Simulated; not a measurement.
**HgS: density, localisation and related maps**

```
CELL_PARAMETERS angstrom
5.58153 0.00000 0.00000
0.00000 5.58153 0.00000
0.00000 0.00000 5.58153
ATOMIC_POSITIONS crystal
Hg 0.00000 0.00000 0.00000
Hg 0.50000 0.50000 0.00000
Hg 0.50000 0.00000 0.50000
Hg 0.00000 0.50000 0.50000
S 0.50000 0.00000 0.00000
S 0.00000 0.50000 0.00000
S 0.00000 0.00000 0.50000
S 0.50000 0.50000 0.50000
```

Space group Fm-3m; a structure from a database of computed crystals, not necessarily the ambient phase.

All numbers below come from Kohn-Sham DFT of a periodic cell, BLYP with D3(BJ), built-in PAW.

The density is the valence pseudo-density of a PAW calculation; it isn't the true density close to the nuclei.

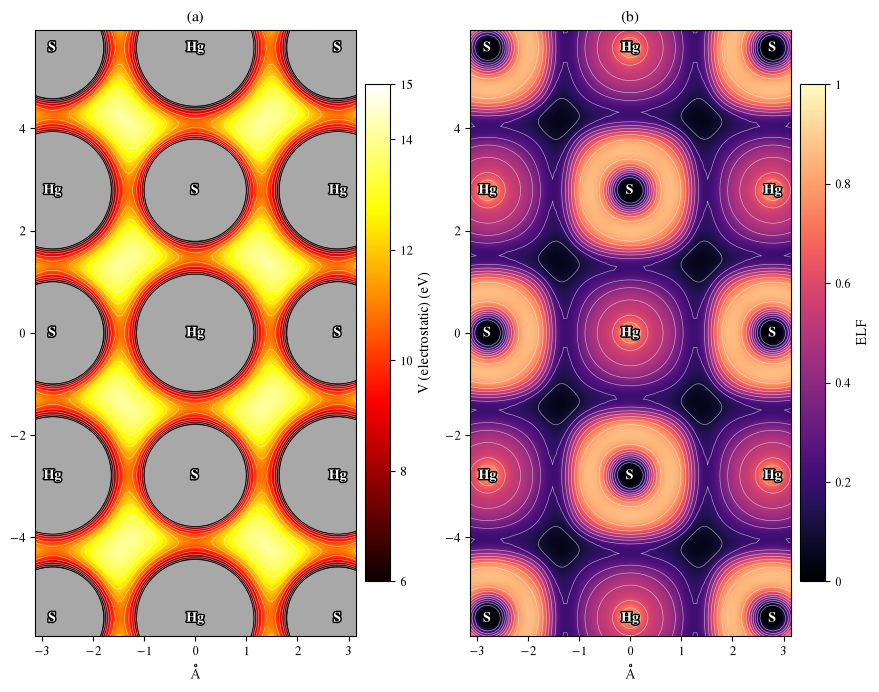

Figure 1. (a) electrostatic potential energy of an electron; (b) ELF on the (010) plane of the conventional cell. Grey discs cover the atomic cores in the potential map.

Read the bonding off the picture.

The section cuts through Hg and S sites. Hg–S (2.79 Å): the ELF peaks at about 0.85 in the valence shell of S, 0.8 Å from its nucleus, and drops to about 0.20 between the two atoms. The features right at Hg lie inside the PAW spheres, where the map follows smoothed inner orbitals and isn't to be read closely. Outside the cores the potential energy rises away from the atoms and is highest about 2.0 Å from the nearest atoms; its zero is arbitrary.

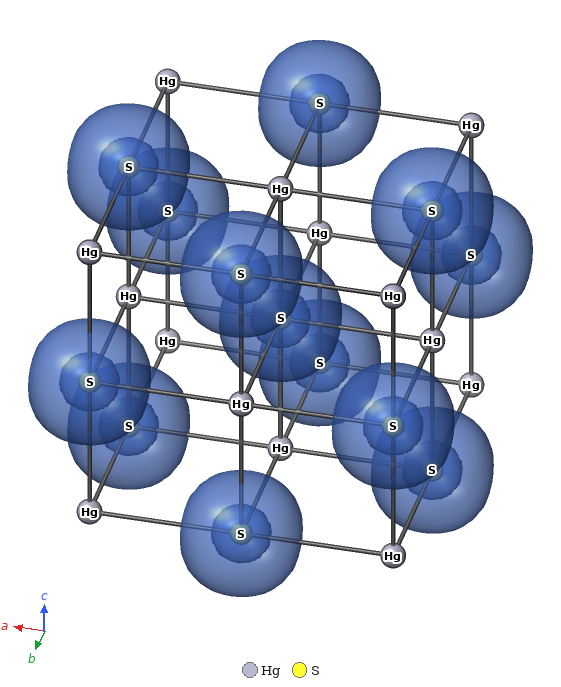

Figure 2. Isosurface of the ELF at 0.7 (blue), seen at an oblique angle. Only the valence region is drawn (cores and ρ < 0.01 e/Å³ removed). Sticks mark near contacts.

What do the ELF domains correspond to?

At this value the surface marks out four regions wrapped around S (the valence shell of each), counted in one cell of 8 atoms. Regions shared between cells count once.

Does the calculation make it a metal, or give it a gap?

It has no gap at the Fermi level at this level of theory.

The BLYP+D3(BJ) single point behind this (2 atoms in its input) took 1.1 s (wall time) on 2 threads of Arm Neoverse V1, with a peak memory of 0.3 GiB. Command: `dft run input.yaml --threads 2 --pin off --max-ram 5120MiB --backend cpu --events-out ev --progress --plain --runs-dir out`. The host was shared, so the time is rough. The program was a development build.
